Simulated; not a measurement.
The coordinates of a crystal:

```
Au
1.0
     3.88645    0.00000    0.00000
     0.00000    3.88645    0.00000
     0.00000    0.00000    3.98873
Au
4
Direct
  0.00000 0.00000 0.00000
  0.50000 0.50000 0.00000
  0.50000 0.00000 0.50000
  0.00000 0.50000 0.50000
```

Interpret the file: composition, symmetry and coordination.

Answer. The element is gold. Strictly the space group is I4/mmm (No. 139, within 0.01 Å). It is a distorted form of a face-centred cubic structure, space group Fm-3m (No. 225) within 0.25 Å: face-centred cubic (Cu type). The cell holds four atoms. Au is linked to twelve Au in a cuboctahedral arrangement at 2.75 to 2.78 Å. The bonds build a three-dimensional framework.

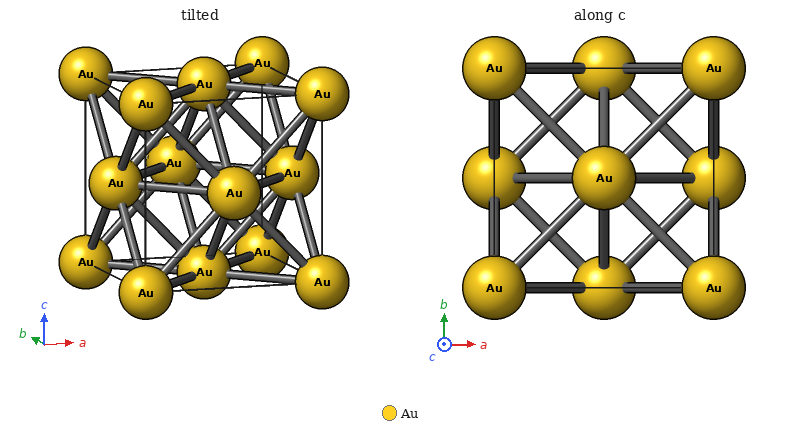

View slightly off an axis and along the c axis, drawn as a ball-and-stick model. Atoms at the boundary of the drawn cell (a repeat of the simulation cell) (the box) are drawn once for each face, edge or corner they touch. Colours: gold yellow.

It goes back to a measured structure from the Crystallography Open Database. The cell was then strained or its atoms displaced on purpose. It was run through an electronic-structure code as a DFT input.

At this level of theory the cell isn't at rest (compressed, at 41 GPa), so its distances can differ from those at equilibrium, the more so the softer the solid.

The PBE single point behind this took 16 s (wall time) on one thread (processor not recorded). Launch command: `dft run input.yaml --threads 1 --pin off --max-ram 1228MiB --backend cpu --events-out ev --progress --plain --runs-dir out`. The program was a development build.
